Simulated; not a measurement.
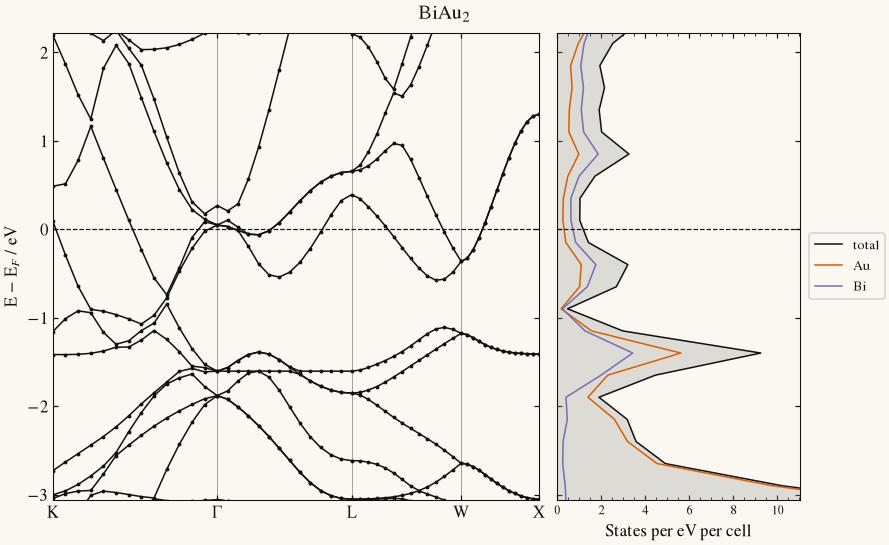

Band structure and density of states of BiAu₂, space group Fd-3m, 6 atoms in the cell, a database entry, rescaled. DFT with PBE, PAW plane waves, no spin polarisation, 7×7×7 k mesh, Fermi-Dirac smearing of 0.1 eV. Energies are counted from the Fermi level. The partial curves are projected on Löwdin-orthogonalised atomic shells.

A metal: bands cross the Fermi level along this path. Bands cross the Fermi level on every line of the path. At L the nearest levels lie 1.60 eV below and 0.39 eV above the Fermi level. The density of states at the Fermi level isn't well fixed here: it changes fast, and within 0.3 eV it runs from 1 to 2.5 per eV and cell.

Spin-orbit coupling is left out, which matters for Bi and Au.

The run behind this (6 atoms in its input) took 51 s on one thread (processor not recorded). The program was a development build.
